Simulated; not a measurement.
System: EuAl₂Si₂, space group P-3m1 (No. 164).

Starting cell:
```
CELL_PARAMETERS angstrom
4.19959 0.00000 0.00000
-2.09980 3.63695 0.00000
0.00000 0.00000 7.22132
ATOMIC_POSITIONS crystal
Eu 0.00000 0.00000 0.00000
Al 0.33333 0.66667 0.63015
Al 0.66667 0.33333 0.36985
Si 0.33333 0.66667 0.27038
Si 0.66667 0.33333 0.72962
```

Input of one of the runs behind the figure:
```
crystal:
  lattice:
    - [4.1995910445, 0.0, 0.0]
    - [-2.0997955223, 3.6369525301, 0.0]
    - [0.0, 0.0, 7.2213153963]
  atoms:
    - { symbol: Eu, position: [0.0, 0.0, 0.0] }
    - { symbol: Al, position: [0.3333333333, 0.6666666667, 0.6301512074] }
    - { symbol: Al, position: [0.6666666667, 0.3333333333, 0.3698487926] }
    - { symbol: Si, position: [0.3333333333, 0.6666666667, 0.2703848984] }
    - { symbol: Si, position: [0.6666666667, 0.3333333333, 0.7296151016] }
basis:
  ecutwfc: 420
  ecutrho_ratio: 4
kpoints:
  mp_grid: { grid: [8, 8, 4] }
hamiltonian:
  xc: pbe
  hubbard: { sites: [{ species: Eu, l: f, u_eff: 6.0 }] }
scf:
  occupations: { method: gaussian, width: 0.05 }
output:
  forces: true
  stress: true
  eigenvalues: true
  populations: true
  hubbard: { sites: [{ species: Eu, l: f }] }
```

Command:
```bash
dft run input.yaml --threads 4 --pin off --max-ram 7168MiB --backend cpu --events-out ev --progress --plain --runs-dir out
```

How it was computed, with an electronic-structure code: plane-wave density functional theory, PAW datasets, Gaussian smearing 0.05 eV: magnetic starts at the geometry given; energies counted from the first row's state on a like mesh; signs (u up, d down) over the magnetic atoms in order. Level: PBE+U, collinear spin. Hubbard U_eff: Eu 6 eV.

PAW set soft_2; wave cutoff 420 eV; k mesh of first row 8×8×4.

Key: 1 = ferromagnetic (signs u); 2 = no spin polarisation; 3 = small parallel starting moments (signs u).

Describe the result: the energy relative to the first start of each magnetic start.

Among these starts the lowest are no. 1 and no. 3, which are equal within what the calculation resolves; no. 2 is 1648 meV/atom higher. In rising order: no. 1 (0), no. 3 (0), no. 2 (1648), in meV/atom. The largest moment, in μB, is 6.882 for no. 1, 0.000 for no. 2 and 6.882 for no. 3. The pressure, in GPa, is −0.01 for no. 1, −3.69 for no. 2 and −0.01 for no. 3.

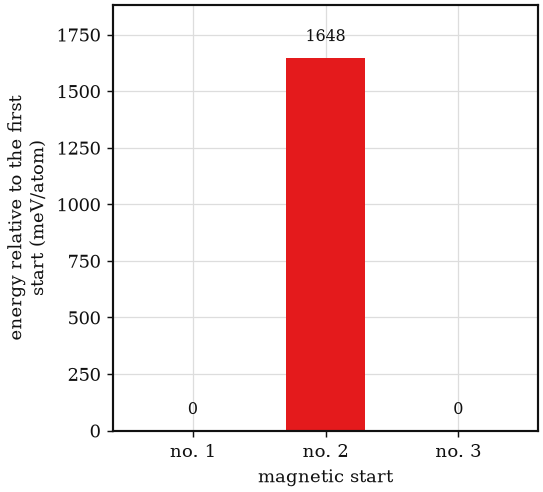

Wall times with 5 atoms in the input, where recorded: PBE+U single point (2 runs), 4.2 to 7 s each; PBE+U fixed-volume relaxation, 11 s. They ran on 4 threads of Arm Neoverse V2. This isn't a like-for-like benchmark. The hosts were shared with other jobs. The program was a development build.
